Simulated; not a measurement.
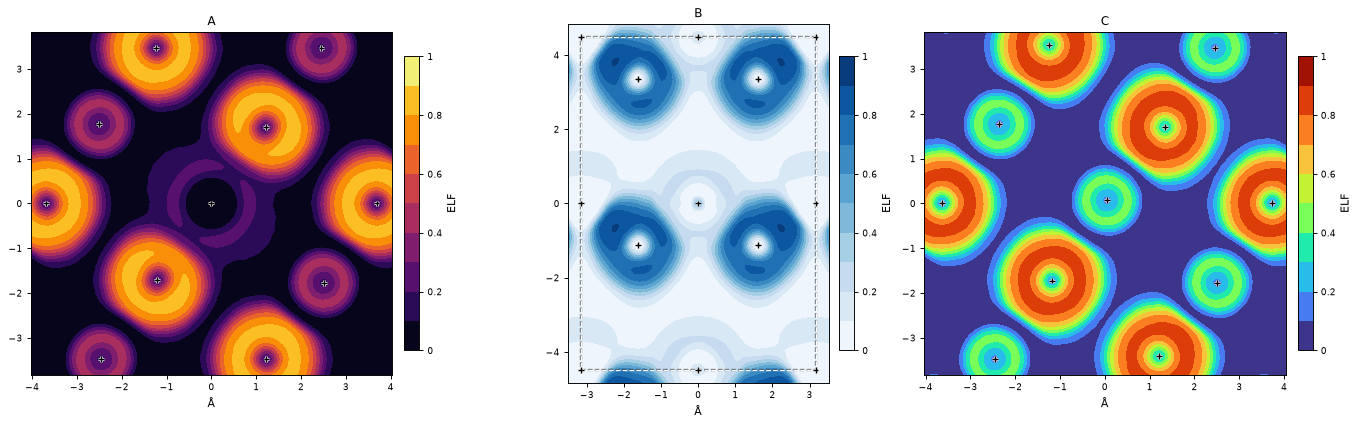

The ELF of 3 systems, each on a plane through atoms (crosses mark nuclei in the plane).

These are results of an electronic-structure code, DFT PBE, scalar-relativistic, plane waves, PAW, not measurements.

System 1: AlGaN₂, the (011) plane of the calculation cell. Space group P-4m2; a cell that goes back to a database of computed crystals (as listed there, or changed since), not necessarily the ambient phase.

```yaml
crystal:
  lattice:
    - [3.16827, 3.16827, -4.46314]
    - [-3.16827, 3.16827, 4.46314]
    - [3.16827, -3.16827, 4.46314]
  atoms:
    - { symbol: Al, position: [0.50000, 0.50000, 0.50000] }
    - { symbol: Al, position: [0.50000, 0.00000, 0.00000] }
    - { symbol: Al, position: [0.00000, 0.00000, 0.50000] }
    - { symbol: Al, position: [0.00000, 0.50000, 0.00000] }
    - { symbol: Ga, position: [0.50000, 0.50000, 0.00000] }
    - { symbol: Ga, position: [0.50000, 0.00000, 0.50000] }
    - { symbol: Ga, position: [0.00000, 0.00000, 0.00000] }
    - { symbol: Ga, position: [0.00000, 0.50000, 0.50000] }
    - { symbol: N, position: [0.25000, 0.36914, 0.61914] }
    - { symbol: N, position: [0.25000, 0.86914, 0.11914] }
    - { symbol: N, position: [0.75000, 0.86914, 0.61914] }
    - { symbol: N, position: [0.75000, 0.36914, 0.11914] }
    - { symbol: N, position: [0.75000, 0.38086, 0.63086] }
    - { symbol: N, position: [0.75000, 0.88086, 0.13086] }
    - { symbol: N, position: [0.25000, 0.88086, 0.63086] }
    - { symbol: N, position: [0.25000, 0.38086, 0.13086] }
```

System 2: Mg₁₅SnO₁₆ (cell charge +2, with a compensating background) (cell with a defect), the (010) plane of the calculation cell. 

```
CELL_PARAMETERS angstrom
-4.25359 4.25359 -4.25359
4.25359 4.25359 4.25359
4.25359 -4.25359 -4.25359
ATOMIC_POSITIONS crystal
Sn 0.25000 0.75000 0.00000
Mg 0.99500 0.00500 0.00000
Mg 0.50500 0.75000 0.74500
Mg 0.75000 0.25000 0.00000
Mg 0.25000 0.00500 0.74500
Mg 0.50500 0.49500 0.00000
Mg 0.99500 0.24000 0.74500
Mg 0.75000 0.75000 0.50000
Mg 0.50500 0.00500 0.51000
Mg 0.74000 0.49500 0.74500
Mg 0.99500 0.75000 0.25500
Mg 0.25000 0.25000 0.50000
Mg 0.99500 0.49500 0.49000
Mg 0.76000 0.00500 0.25500
Mg 0.50500 0.26000 0.25500
Mg 0.25000 0.49500 0.25500
O 0.25000 0.50395 0.75395
O 0.00395 0.75000 0.75395
O 0.50000 0.50000 0.50000
O 0.75000 0.00000 0.75000
O 0.25000 0.75000 0.50000
O 0.50000 0.25000 0.75000
O 0.00000 0.00000 0.50000
O 0.75000 0.50000 0.25000
O 0.49605 0.75000 0.24605
O 0.75000 0.25000 0.50000
O 0.00395 0.50395 0.00000
O 0.25000 0.99605 0.24605
O 0.00000 0.25000 0.25000
O 0.75000 0.75000 0.00000
O 0.49605 0.99605 0.00000
O 0.25000 0.25000 0.00000
```

System 3: Mg₁₅O₁₆ (cell charge −1, with a compensating background) (cell with a defect), the (010) plane of the calculation cell. Spin-polarised.

```
Mg O
1.0
    -4.25359    4.25359   -4.25359
     4.25359    4.25359    4.25359
     4.25359   -4.25359   -4.25359
Mg O
15 16
Direct
  0.00496 0.99504 0.00000
  0.49504 0.75000 0.75496
  0.75000 0.25000 0.00000
  0.25000 0.99504 0.75496
  0.49504 0.50496 0.00000
  0.00496 0.25992 0.75496
  0.75000 0.75000 0.50000
  0.49504 0.99504 0.49008
  0.75992 0.50496 0.75496
  0.00496 0.75000 0.24504
  0.25000 0.25000 0.50000
  0.00496 0.50496 0.50992
  0.74008 0.99504 0.24504
  0.49504 0.24008 0.24504
  0.25000 0.50496 0.24504
  0.25000 0.48691 0.73691
  0.98691 0.75000 0.73691
  0.50000 0.50000 0.50000
  0.75000 0.00000 0.75000
  0.25000 0.75000 0.50000
  0.50000 0.25000 0.75000
  0.00000 0.00000 0.50000
  0.75000 0.50000 0.25000
  0.51309 0.75000 0.26309
  0.75000 0.25000 0.50000
  0.98691 0.48691 0.00000
  0.25000 0.01309 0.26309
  0.00000 0.25000 0.25000
  0.75000 0.75000 0.00000
  0.51309 0.01309 0.00000
  0.25000 0.25000 0.00000
```

**Match each panel to its system.**

Panel A is system 2, Mg₁₅SnO₁₆: the plane holds Sn, Mg and O. Sn–O (2.09 Å): the ELF peaks at about 0.80 in the valence shell of O, 0.6 Å from its nucleus, and is about 0.25 at the midpoint (no shared electron pair shows on this line). Panel B is system 1, AlGaN₂: the plane holds Al, Ga and N. Al–N (1.91 Å): the ELF peaks at about 0.90 between the atoms, as expected for a shared but strongly polarised pair. Panel C is system 3, Mg₁₅O₁₆: the plane holds Mg and O. Mg–O (2.09 Å): the ELF peaks at about 0.85 in the valence shell of O, 0.6 Å from its nucleus, and is about 0.35 at the midpoint.

Wall-clock times: PBE single point (16 atoms), 3.3 s; PBE relaxation (2 runs, 31 to 32 atoms), 21 to 29 s each. They ran on 4 threads of Arm Neoverse V1. Launch command of the longest: `dft run input.yaml --threads 4 --pin off --max-ram 6144MiB --backend cpu --events-out ev --progress --plain --runs-dir out`. This isn't a like-for-like benchmark. The hosts were shared, so the times are rough. The program was a development build.
